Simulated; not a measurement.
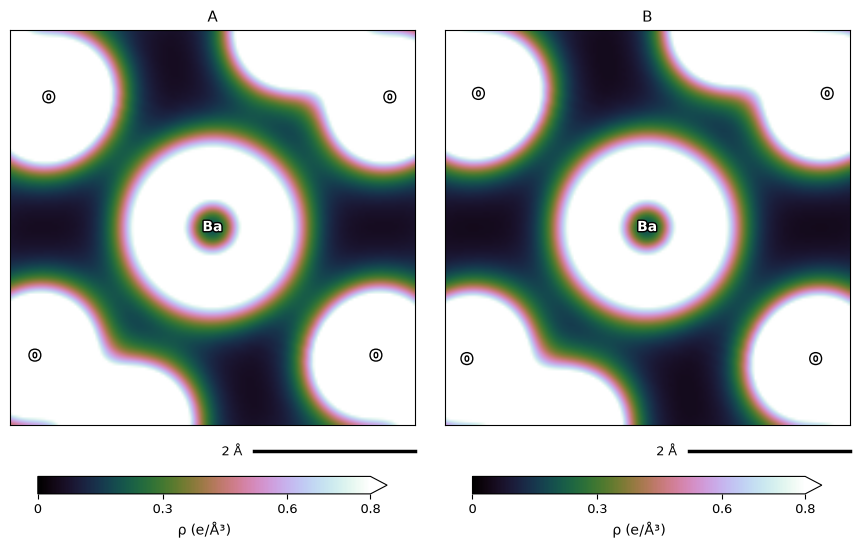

BaO2. The valence charge density (pseudo) of two cells that differ in size, on the (11̄0) plane of each (indices in the axes of the calculation cell), at one length scale and on one colour scale: B has 16.5 Å³ an atom and A 15.4.

Computed with an electronic-structure code, DFT PBE, scalar-relativistic, plane waves, PAW.

In a PAW calculation such maps are meaningful between the atoms, not at the nuclei.

The larger cell:

```
Ba O
1.0
    -1.90046    1.90046    3.41790
     1.90046   -1.90046    3.41790
     1.90046    1.90046   -3.41790
Ba O
1 2
Direct
  0.00000 0.00000 0.00000
  0.39121 0.39121 0.00000
  0.60879 0.60879 0.00000
```

The smaller cell: a = 4.252 Å, b = 4.252 Å, c = 4.252 Å, α = 128.03°, β = 128.03°, γ = 76.57°.

What does the compression do to the bonding and the properties?

From the larger cell to the smaller, Ba–O goes from 2.67 to 2.60 Å, and the density at its midpoint from 0.23 to 0.28 e/Å³; the pressure goes from 2.2 to 8 GPa.

Of two timed runs behind this (PBE fixed-volume relaxation; inputs of 3 atoms), the shorter took 16 s of wall time and the longer 21 s, on one thread of Intel Xeon 6975P-C (Granite Rapids). The hosts were shared with other jobs. The program was a development build.
